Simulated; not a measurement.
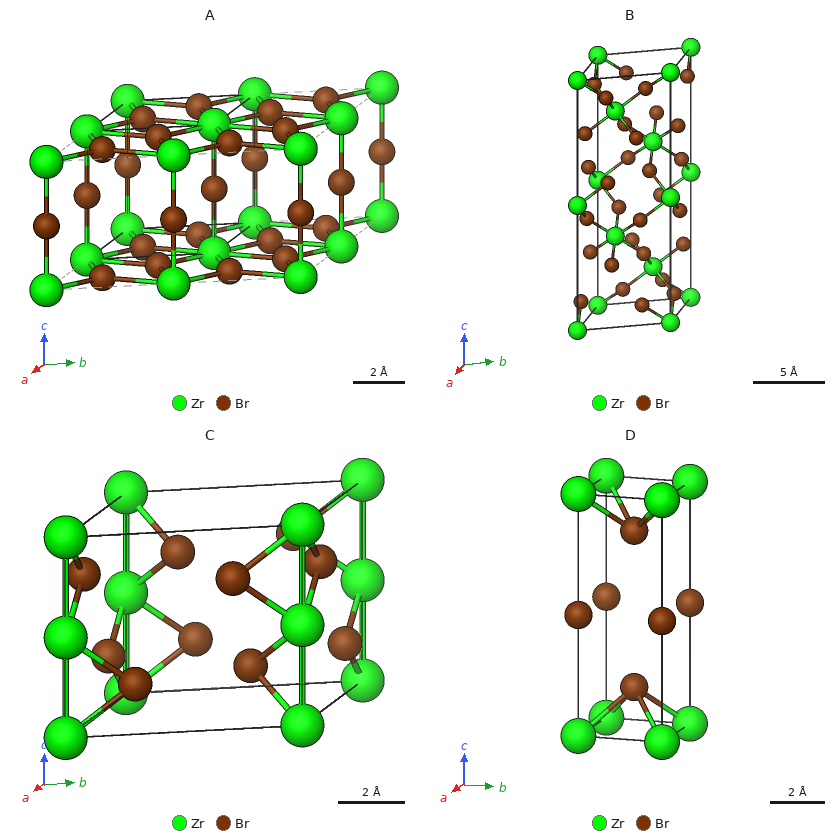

Four structures of ZrBr3, each relaxed to rest (conventional cells in solid outline, small ones repeated, each panel with its own scale). Method: DFT PBE, scalar-relativistic, plane waves, PAW, without spin polarisation.

> Name the structure in each panel.

A: 4 atoms a cell on a primitive hexagonal lattice, P6/mmm; B: 24 atoms a cell on a rhombohedral (trigonal R) lattice, R-3c; C: 8 atoms a cell on a primitive hexagonal lattice, P6_3/mcm; D: 4 atoms a cell on a primitive tetragonal lattice, P4/mmm.

> Which of these is lowest in energy, and how far above it do the others lie?

C, then B (+203 meV/atom), A (+427 meV/atom) and D (+623 meV/atom), energies at zero smearing.

> Collect the results in a table.

| panel | structure | E − E(lowest) (meV/atom) | volume (Å³/atom) | gap (eV) |
| --- | --- | --- | --- | --- |
| C | P6_3/mcm | 0 | 38.5 | metal |
| B | R-3c | 203 | 32.3 | metal |
| A | P6/mmm | 427 | 30.0 | metal |
| D | P4/mmm | 623 | 25.7 | metal |

Some of these may be structure types tried for this composition rather than known phases, and the most stable form need not be among them. Gaps are taken on the k-mesh, the band path or extra points of each run.

Time and hardware: 4 timed runs behind this (PBE cell relaxation; inputs of 4 to 8 atoms) needed 56 s to 4.4 min of wall time each, on one thread of Arm Neoverse V1 or Intel Xeon at 2.5 GHz (Skylake/Cascade Lake). Launch command: `dft run input.yaml --threads 1 --pin off --max-ram 2560MiB --backend cpu --events-out ev --progress --plain --runs-dir out`. The hosts were shared, and the program was a development build.
